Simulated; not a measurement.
Run report: TiS2, geometry relaxation

TiS2 (3 atoms in the cell), computed with DFT PBEsol, scalar-relativistic, plane waves, PAW, no spin polarisation.

The structure was made by swapping elements on the sites of another compound; it need not be a known phase. It belongs to a series of runs on one base structure; here: Zr -> Ti on all its sites, cell and atoms relaxed.

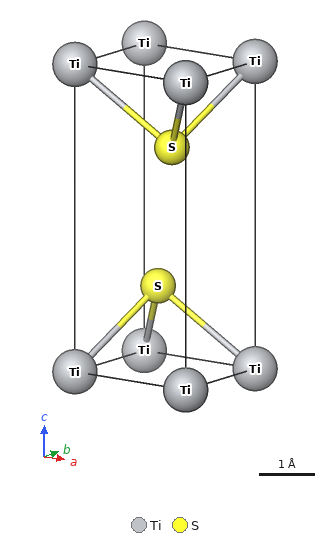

The starting structure (ball-and-stick view of the cell of the calculation, seen at an oblique angle). An atom can appear more than once, as a periodic image. Near neighbours in the periodic cell (some may lie outside the picture): Ti has 6 S at 2.40 Å; S has 3 Ti at 2.40 Å.

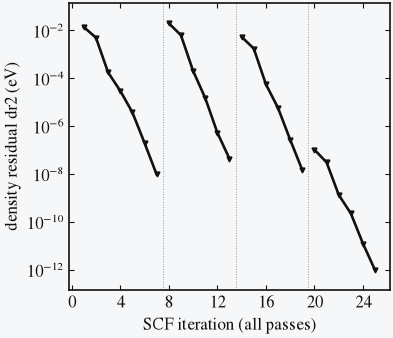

Convergence of the self-consistent field: density residual dr2 against the SCF iteration. The dotted lines part the SCF passes of the relaxation: geometry steps, rejected trials and re-solves on a re-selected basis. The passes take 7, 6, 6 and 6 iterations.

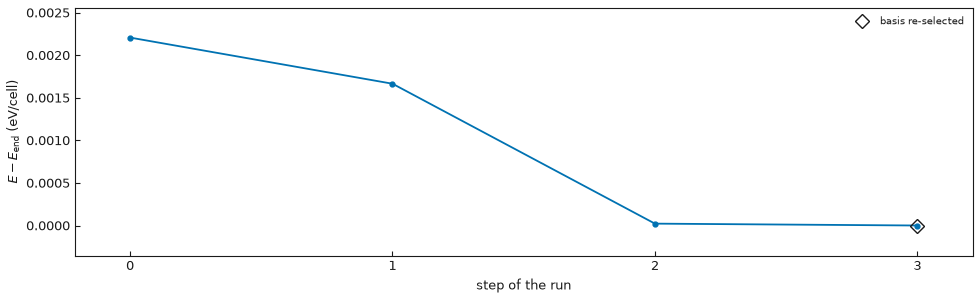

Progress of the relaxation, step by step (the first geometry is step 0 here and step 1 in the log).

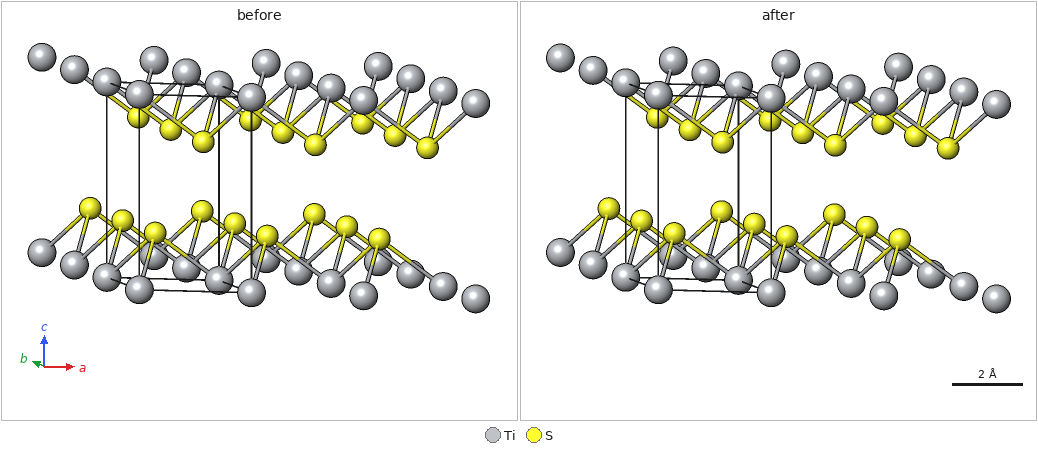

Before (left) and after (right) the relaxation, at one scale (ball-and-stick view of the cell of the calculation, repeated 3 × 3 × 1, seen slightly off an axis). The largest moves relative to the cell, 0.007 Å, are those of S2 and S3. Ti stays in place. The drawn cell changes as follows: a = b 3.332 → 3.350 Å (+0.5 %), c 5.679 → 5.653 Å (−0.4 %); the volume changes by +0.6 %. The space group stays P-3m1 (No. 164). The energy falls by 2.2 meV per cell of the calculation in 2 geometry steps. Largest force component: 0.08 eV/Å at the start, 0.0027 eV/Å at the end. The pressure goes from 0.15 to −0.02 GPa. A last SCF at the same geometry on a re-selected plane-wave basis shifts the energy by next to nothing (0.0 meV per cell of the calculation). (Atoms are counted from 1 in the order of the input.)

The input and output of the run follow.

The input
```yaml
crystal:
  lattice:
    - [3.331592192, 0.0, 0.0]
    - [-1.665796096, 2.8852434733, 0.0]
    - [0.0, 0.0, 5.6786680522]
  atoms:
    - { symbol: Ti, position: [0.0, 0.0, 0.0] }
    - { symbol: S, position: [0.6666666667, 0.3333333333, 0.7465087469] }
    - { symbol: S, position: [0.3333333333, 0.6666666667, 0.2534912531] }
basis:
  ecutwfc: 420
kpoints:
  mp_grid: { grid: [12, 12, 8] }
hamiltonian:
  xc: pbesol
scf:
  occupations: { method: gaussian, width: 0.1 }
output:
  forces: true
  stress: true
  eigenvalues: true
relax:
  adjacent_minimum: "off"
  f_tol: 0.01
  max_steps: 60
  cell: { stress_tol: 0.1 }
```

Launched with:
```bash
dft run input.yaml --threads 1 --pin off --max-ram 2560MiB --backend cpu --events-out ev --progress --plain --runs-dir out
```

What the program printed
```
Engine: dft, x86_64-unknown-linux-gnu
Pseudopotentials: kind: paw
Pseudopotential: Ti, paw, valence charge 12, recommended cutoff 420 eV (normal), Ti.paw
Pseudopotential: S, paw, valence charge 6, recommended cutoff 420 eV (normal), S.paw
Functional definition: PBEsol
  exchange = pbesol_x
  correlation = pbesol_c
Crystal: 3 atoms, lattice volume = 54.586 Å³
Basis set: ecut = 420 eV, 1075 PW (Γ), exchange–correlation on 48×48×80 points (8 copies of the dense FFT grid, shifted against one another)
Bands: 16, of which v1, the nominal top of the filled ones, is band 12 counted from 1 (11 counted from 0)
Symmetry: 12 space group operations
Space group: P-3m1 (ITA 164), of the structure as read, at distance tolerance 3.8e-5 Å
k-points: 131 of 1152
Non-local potential: Ti, projectors of the file, l = 0: 3, l = 1: 2, l = 2: 3, l = 3: 1
Non-local potential: S, projectors of the file, l = 0: 2, l = 1: 2, l = 2: 2
PAW form: soft (Blöchl's): semilocal exchange-correlation on the pseudo side does not see the compensation charge
PAW frozen core: Ti, regenerated for the run's functional, and the local potential with it (the file was generated under x = pbe(κ = 0.804, μ = 0.2195149727645171), c = pbe(β = 0.06672455060314922))
PAW frozen core: S, regenerated for the run's functional, and the local potential with it (the file was generated under x = pbe(κ = 0.804, μ = 0.2195149727645171), c = pbe(β = 0.06672455060314922))
PAW one-centre angular grid: Ti, 590 points (default); XC on 64 Gauss nodes
PAW one-centre angular grid: S, 110 points (default); XC on 64 Gauss nodes
Initial density: superposition of atomic densities (neutral atoms: chi_scale 0, normalization atom), corrected by the library's trained network
Initial wavefunctions: pseudopotential atomic-orbital guess
Functional: x = pbesol(κ = 0.804, μ = 0.12345679012345678), c = pbesol(β = 0.046)
SCF iter   1: F=—  HF=-4247.750699 eV  |F-HF|=—  |Δ(HF+E_count)|=         —  Δρ=4.76e-3  dr2=1.36e-2  ethr=1.77e-3  ⟨swp⟩=5.0  Hψ=11163  notcnv=0
preconditioner: auto → Kerker (q_TF=auto, 2.379 Å⁻¹)  [metal: Δε(μ)=0.045 eV  Ē_g=7.212 eV  σ=0.100 eV  W_gap=0.25  n_scr=10 (ndim 8)  ℏωp=20.1 eV  f_vac=0.006  D(μ)=0.43/eV (n_scr^D=2)]
SCF iter   2: F=—  HF=-4247.747671 eV  |F-HF|=—  |Δ(HF+E_count)|=   3.03e-3  Δρ=2.66e-3  dr2=4.89e-3  ethr=5.65e-5  ⟨swp⟩=1.1  Hψ=3167  notcnv=0
SCF iter   3: F=—  HF=-4247.746719 eV  |F-HF|=—  |Δ(HF+E_count)|=   9.51e-4  Δρ=4.72e-4  dr2=1.73e-4  ethr=2.04e-5  ⟨swp⟩=2.0  Hψ=3029  notcnv=0
SCF iter   4: F=—  HF=-4247.746744 eV  |F-HF|=—  |Δ(HF+E_count)|=   2.49e-5  Δρ=1.61e-4  dr2=2.95e-5  ethr=7.23e-7  ⟨swp⟩=2.4  Hψ=3141  notcnv=0
SCF iter   5: F=—  HF=-4247.746728 eV  |F-HF|=—  |Δ(HF+E_count)|=   1.65e-5  Δρ=4.58e-5  dr2=3.72e-6  ethr=1.23e-7  ⟨swp⟩=2.0  Hψ=2876  notcnv=0
SCF iter   6: F=—  HF=-4247.746728 eV  |F-HF|=—  |Δ(HF+E_count)|=   3.29e-7  Δρ=1.28e-5  dr2=1.96e-7  ethr=1.55e-8  ⟨swp⟩=2.3  Hψ=2773  notcnv=0
SCF iter   7: F=-4247.746728 eV  HF=-4247.746728 eV  |F-HF|=2.01e-9  |Δ(HF+E_count)|=   2.06e-8  Δρ=3.35e-6  dr2=9.37e-9  ethr=4.17e-10  ⟨swp⟩=4.0  Hψ=6805  notcnv=0
SCF 1 converged in 7 iterations: F = -4247.746728 eV  dr2 = 9.37e-9
  greatest PAW one-centre occupation: 0.999 electrons in one spin orbital (limit 2), on the Ti atom at site 0 (counted from 0), in its partial waves of l = 0
relax step   1: F+E_penalty+E_count = -4247.74672790 eV  Δ(F+E_penalty+E_count) = +0.000e0 eV  max|allowed force component| = 8.016e-2 eV/Å  Δτ_max = 0.0000 Å  P = +0.147 GPa  Ω = 54.586 Å³  (7 SCF iters, dr2 threshold 1.00e-7 eV, accepted)
Crystal: 3 atoms, lattice volume = 55.472 Å³
Basis set: ecut = 420 eV, 1099 PW (Γ), exchange–correlation on 48×48×80 points (8 copies of the dense FFT grid, shifted against one another)
Initial density: handed on by an earlier stage of this run
Initial wavefunctions: those handed on with the density
iter 1 solved again at ethr=8.47e-5 eV; its pass at ethr=3.10e-3 eV (dr2=2.03e-2 eV) is discarded
SCF iter   1: F=—  HF=-4247.749960 eV  |F-HF|=—  |Δ(HF+E_count)|=         —  Δρ=3.41e-3  dr2=1.96e-2  ethr=8.47e-5  ⟨swp⟩=1.0  Hψ=14288  notcnv=0
preconditioner: auto → Kerker (q_TF=auto, 2.373 Å⁻¹)  [metal: Δε(μ)=0.018 eV  Ē_g=7.195 eV  σ=0.100 eV  W_gap=0.10  n_scr=10 (ndim 8)  ℏωp=19.9 eV  f_vac=0.006  D(μ)=0.44/eV (n_scr^D=2)]
SCF iter   2: F=—  HF=-4247.748209 eV  |F-HF|=—  |Δ(HF+E_count)|=   1.75e-3  Δρ=1.74e-3  dr2=6.23e-3  ethr=8.17e-5  ⟨swp⟩=1.0  Hψ=2096  notcnv=0
SCF iter   3: F=—  HF=-4247.747311 eV  |F-HF|=—  |Δ(HF+E_count)|=   8.98e-4  Δρ=3.15e-4  dr2=2.02e-4  ethr=2.60e-5  ⟨swp⟩=2.0  Hψ=2361  notcnv=0
SCF iter   4: F=—  HF=-4247.747266 eV  |F-HF|=—  |Δ(HF+E_count)|=   4.51e-5  Δρ=1.26e-4  dr2=1.48e-5  ethr=8.41e-7  ⟨swp⟩=2.0  Hψ=2843  notcnv=0
SCF iter   5: F=—  HF=-4247.747269 eV  |F-HF|=—  |Δ(HF+E_count)|=   3.03e-6  Δρ=2.83e-5  dr2=5.27e-7  ethr=6.15e-8  ⟨swp⟩=2.0  Hψ=2909  notcnv=0
SCF iter   6: F=-4247.747270 eV  HF=-4247.747270 eV  |F-HF|=6.58e-8  |Δ(HF+E_count)|=   5.99e-7  Δρ=7.29e-6  dr2=4.24e-8  ethr=1.25e-9  ⟨swp⟩=5.1  Hψ=9077  notcnv=0
SCF 2 converged in 6 iterations: F = -4247.747270 eV  dr2 = 4.24e-8
relax step   2: F+E_penalty+E_count = -4247.74726997 eV  Δ(F+E_penalty+E_count) = -5.421e-4 eV  max|allowed force component| = 8.424e-2 eV/Å  Δτ_max = 0.0218 Å  P = -0.075 GPa  Ω = 55.472 Å³  energy of the carried Pulay correction = -5.418e-5 eV  (6 SCF iters, dr2 threshold 3.00e-7 eV, accepted)
Crystal: 3 atoms, lattice volume = 54.931 Å³
iter 1 solved again at ethr=2.30e-5 eV; its pass at ethr=3.10e-3 eV (dr2=5.52e-3 eV) is discarded
SCF iter   1: F=—  HF=-4247.749671 eV  |F-HF|=—  |Δ(HF+E_count)|=         —  Δρ=1.77e-3  dr2=5.29e-3  ethr=2.30e-5  ⟨swp⟩=1.0  Hψ=12253  notcnv=0
preconditioner: auto → Kerker (q_TF=auto, 2.377 Å⁻¹)  [metal: Δε(μ)=0.060 eV  Ē_g=7.168 eV  σ=0.100 eV  W_gap=0.33  n_scr=10 (ndim 8)  ℏωp=20.0 eV  f_vac=0.004  D(μ)=0.45/eV (n_scr^D=2)]
SCF iter   2: F=—  HF=-4247.749199 eV  |F-HF|=—  |Δ(HF+E_count)|=   4.72e-4  Δρ=9.02e-4  dr2=1.72e-3  ethr=2.20e-5  ⟨swp⟩=1.0  Hψ=2096  notcnv=0
SCF iter   3: F=—  HF=-4247.748940 eV  |F-HF|=—  |Δ(HF+E_count)|=   2.59e-4  Δρ=1.81e-4  dr2=5.55e-5  ethr=7.19e-6  ⟨swp⟩=2.4  Hψ=2642  notcnv=0
SCF iter   4: F=—  HF=-4247.748912 eV  |F-HF|=—  |Δ(HF+E_count)|=   2.84e-5  Δρ=7.49e-5  dr2=5.65e-6  ethr=2.31e-7  ⟨swp⟩=2.4  Hψ=2931  notcnv=0
iter 5 did not close the SCF: its close was put off for the readings that it lacked (scf_convergence_deferred on its scf_iter line)
SCF iter   5: F=-4247.748913 eV  HF=-4247.748912 eV  |F-HF|=1.36e-7  |Δ(HF+E_count)|=   4.93e-7  Δρ=1.71e-5  dr2=2.66e-7  ethr=2.35e-8  ⟨swp⟩=2.0  Hψ=2889  notcnv=0
SCF iter   6: F=-4247.748913 eV  HF=-4247.748913 eV  |F-HF|=1.48e-8  |Δ(HF+E_count)|=   2.12e-7  Δρ=4.42e-6  dr2=1.43e-8  ethr=1.11e-9  ⟨swp⟩=2.5  Hψ=7356  notcnv=0
SCF 3 converged in 6 iterations: F = -4247.748913 eV  dr2 = 1.43e-8
relax step   3: F+E_penalty+E_count = -4247.74891273 eV  Δ(F+E_penalty+E_count) = -1.643e-3 eV  max|allowed force component| = 2.680e-3 eV/Å  Δτ_max = 0.0143 Å  P = -0.023 GPa  Ω = 54.931 Å³  energy of the carried Pulay correction = -2.122e-5 eV  (6 SCF iters, dr2 threshold 3.00e-7 eV, accepted)
Initial wavefunctions: pseudopotential atomic-orbital guess (no wavefunctions were taken with the density)
iter 1 solved again at ethr=1.50e-7 eV; its pass at ethr=3.10e-3 eV (dr2=3.59e-5 eV) is discarded
SCF iter   1: F=—  HF=-4247.748938 eV  |F-HF|=—  |Δ(HF+E_count)|=         —  Δρ=8.72e-5  dr2=1.02e-7  ethr=1.50e-7  ⟨swp⟩=3.0  Hψ=16257  notcnv=0
preconditioner: auto → Kerker (q_TF=auto, 2.377 Å⁻¹)  [metal: Δε(μ)=0.038 eV  Ē_g=7.184 eV  σ=0.100 eV  W_gap=0.21  n_scr=10 (ndim 8)  ℏωp=20.0 eV  f_vac=0.004  D(μ)=0.45/eV (n_scr^D=2)]
SCF iter   2: F=—  HF=-4247.748931 eV  |F-HF|=—  |Δ(HF+E_count)|=   6.90e-6  Δρ=4.42e-5  dr2=3.00e-8  ethr=4.24e-10  ⟨swp⟩=2.1  Hψ=3010  notcnv=0
SCF iter   3: F=—  HF=-4247.748935 eV  |F-HF|=—  |Δ(HF+E_count)|=   4.16e-6  Δρ=1.32e-6  dr2=1.32e-9  ethr=1.25e-10  ⟨swp⟩=1.6  Hψ=2384  notcnv=0
SCF iter   4: F=—  HF=-4247.748935 eV  |F-HF|=—  |Δ(HF+E_count)|=   1.72e-9  Δρ=5.68e-7  dr2=2.20e-10  ethr=5.52e-12  ⟨swp⟩=2.1  Hψ=2574  notcnv=0
iter 5 did not close the SCF: its close was put off for the readings that it lacked (scf_convergence_deferred on its scf_iter line)
SCF iter   5: F=-4247.748935 eV  HF=-4247.748935 eV  |F-HF|=6.37e-12  |Δ(HF+E_count)|=  4.30e-10  Δρ=9.97e-8  dr2=1.20e-11  ethr=1.00e-12  ⟨swp⟩=2.1  Hψ=2917  notcnv=0
SCF iter   6: F=-4247.748935 eV  HF=-4247.748935 eV  |F-HF|=9.09e-13  |Δ(HF+E_count)|=    0.00e0  Δρ=3.29e-8  dr2=9.25e-13  ethr=1.00e-12  ⟨swp⟩=2.1  Hψ=6142  notcnv=0
SCF 4 converged in 6 iterations: F = -4247.748935 eV  dr2 = 9.25e-13
relax step   4: F+E_penalty+E_count = -4247.74893498 eV  Δ(F+E_penalty+E_count) = -2.226e-5 eV  max|allowed force component| = 2.693e-3 eV/Å  Δτ_max = 0.0000 Å  P = -0.023 GPa  Ω = 54.931 Å³  stress off target by 2.70e-2 GPa  SCF on the basis re-selected at this cell (its energy is not comparable with the rows above)  (6 SCF iters)
basis re-selected at this cell: Δ(F+E_penalty+E_count) = -2.226e-5 eV, ΔP = +0.000 GPa vs the last step (what re-selecting the basis moved, of the pressure what is left beyond the Pulay correction that the steps carried, after the strain that the cell walked since its last selection, with what the two solves' SCF thresholds leave and, on support functions, any second-order correction that the steps lacked; it is no measure of the basis error at this ecutwfc). This SCF's stress stands 2.70e-2 GPa from its target on what of the cell is left free (relax.cell.stress_tol is 1.00e-1 GPa) and its largest allowed force component is 2.69e-3 eV/Å (relax.f_tol is 1.00e-2 eV/Å): within both
SCF converged after 6 iterations
Free energy (F): -4247.748935 eV
Harris-Foulkes:  -4247.748935 eV  (|F-HF|=9.09e-13)
Internal energy: -4247.746697 eV  (E = F + TS)
E sigma→0 (E₀):  -4247.747816 eV
Entropy (-TS):   -0.002238 eV (-0.746 meV/atom)
Fermi energy:    8.282354 eV
--- Per-component energies (eV) ---
  E_band       = -201.685005
  E_kinetic    = 486.161313
  E_local      = -1538.634577  (includes V_loc(G=0)·N_el)
  E_nonlocal   = 64.501511
  E_hartree    = 631.293021
  E_xc         = -290.105096
  E_vxc        = -297.776747  (∫ρ·V_xc dr)
  E_paw        = -2189.645140  (= ΣΔE_a)
  E_vpaw       = -178.522651  (= ΣTr[D̂ρ^β])
  E_aug_tail   = 0.000126  (compensation charges beyond the density's cutoff)
  E_ewald      = -1411.581138
  E_core_change = 0.263283  (= ΣΔE_core)
  E_smearing   = -0.002238  (= −TS)
  E_closure    = -0.000000  (closes the sum)
  Σ components = -4247.748935   (vs F -4247.748935, Δ=0.00e0)
--- Forces (eV/Å), atoms counted from 1 ---
  atom   1  Ti     0.00000000    -0.00000000     0.00000000
  atom   2  S      0.00000000    -0.00000000    -0.00269350
  atom   3  S      0.00000000     0.00000000     0.00269350
  max |Σ_I F_I| component: 4.63e-18 eV/Å
--- Stress (GPa, compression-positive) ---
       -0.020295      -0.000000       0.000000
       -0.000000      -0.020295      -0.000000
        0.000000      -0.000000      -0.026966
  P = ⅓ Tr σ = -0.0225 GPa (-0.225 kbar)
--- Band table (eV; the first three rows and the last of 131) ---
  k-point 0: bands = ["-48.9206", "-25.2765", "-25.2178", "-25.2178", "-5.6664", "-3.8627", "2.6723", "5.5490", "5.5490", "8.2982", "8.5169", "8.5169", "8.8474", "8.8474", "9.1635", "11.9308"]
  k-point 1: bands = ["-48.9206", "-25.2765", "-25.2178", "-25.2178", "-5.6239", "-3.9447", "2.8359", "5.5558", "5.5558", "7.8458", "8.4867", "8.4867", "8.8449", "8.8449", "9.4113", "11.9805"]
  k-point 2: bands = ["-48.9206", "-25.2766", "-25.2178", "-25.2178", "-5.5038", "-4.1558", "3.2874", "5.5723", "5.5723", "7.0197", "8.4166", "8.4166", "8.8379", "8.8379", "9.6917", "12.1008"]
  k-point 130: bands = ["-48.9026", "-25.3302", "-25.3302", "-25.2391", "-3.5868", "-3.5868", "3.7194", "3.7194", "4.3576", "5.1064", "6.0429", "6.0429", "9.6207", "9.8450", "9.8450", "12.1876"]
--- Relaxed structure (3 steps of the walk, 3 accepted, 1 SCFs on fresh bases) ---
  F+E_penalty+E_count = -4247.74893498 eV   max|allowed force component| = 2.693e-3 eV/Å   (the final SCF, on the basis selected at the relaxed cell)
  cell:  # Å, volume = 54.9314 Å³
    - [3.3496225253730176, 6.7658970309078825e-34, -2.9318887133934158e-33]
    - [-1.6748112626865088, 2.900858200061619, 9.988826971236657e-20]
    - [1.1532408860333025e-33, 1.9659773299971247e-19, 5.653247900705275]
  atoms:
    - { symbol: Ti, position: [1.0449101503287762e-34, -2.225034573572339e-35, 0.0] }
    - { symbol: S, position: [0.6666666666666665, 0.33333333333333326, 0.7478264163359001] }
    - { symbol: S, position: [0.33333333333333326, 0.6666666666666665, 0.2521735836641001] }
```

Trajectory as extended XYZ (Å, eV, eV/Å), 4 frames, from step=1 to step=4
```
3
Lattice="3.3316 0.0000 0.0000 -1.6658 2.8852 0.0000 0.0000 0.0000 5.6787" Properties=species:S:1:pos:R:3:forces:R:3 step=1 energy=-4247.74673 pressure_GPa=0.15
Ti    0.0000    0.0000    0.0000    0.0000   0.0000   0.0000
S     1.6658    0.9617    4.2392    0.0000   0.0000   0.0802
S     0.0000    1.9235    1.4395    0.0000   0.0000  -0.0802
3
Lattice="3.3627 0.0000 0.0000 -1.6814 2.9122 0.0000 0.0000 0.0000 5.6645" Properties=species:S:1:pos:R:3:forces:R:3 step=2 energy=-4247.74727 pressure_GPa=-0.08
Ti    0.0000    0.0000    0.0000    0.0000   0.0000   0.0000
S     1.6814    0.9707    4.2504    0.0000   0.0000  -0.0842
S     0.0000    1.9415    1.4141    0.0000   0.0000   0.0842
3
Lattice="3.3496 0.0000 0.0000 -1.6748 2.9009 0.0000 0.0000 0.0000 5.6532" Properties=species:S:1:pos:R:3:forces:R:3 step=3 energy=-4247.74891 pressure_GPa=-0.02
Ti    0.0000    0.0000    0.0000    0.0000   0.0000   0.0000
S     1.6748    0.9670    4.2276    0.0000   0.0000  -0.0027
S     0.0000    1.9339    1.4256    0.0000   0.0000   0.0027
3
Lattice="3.3496 0.0000 0.0000 -1.6748 2.9009 0.0000 0.0000 0.0000 5.6532" Properties=species:S:1:pos:R:3:forces:R:3 step=4 energy=-4247.74893 pressure_GPa=-0.02
Ti    0.0000    0.0000    0.0000    0.0000   0.0000   0.0000
S     1.6748    0.9670    4.2276    0.0000   0.0000  -0.0027
S     0.0000    1.9339    1.4256    0.0000   0.0000   0.0027
```

Results in brief

| quantity | value |
| --- | --- |
| outcome | converged |
| space group (tolerance 0.01 Å) | P-3m1 (164) |
| electrons treated | 24 |
| free energy | −4247.7489 eV |
| Fermi energy | 8.282 eV |
| gap on the k-point mesh | none (metallic) |
| pressure | −0.02 GPa |
| final volume | 54.93 Å³ |
| largest force (length of the vector) at the end | 0.003 eV/Å |
| final cell | a = 3.350 Å, b = 3.350 Å, c = 5.653 Å, α = 90.00°, β = 90.00°, γ = 120.00° |
| hardware | 1 thread of Intel Xeon @ 2.50GHz (Skylake/Cascade Lake), 64 GiB of memory available, shared host |
| wall time | 33 s |
| peak memory | 0.48 GiB |
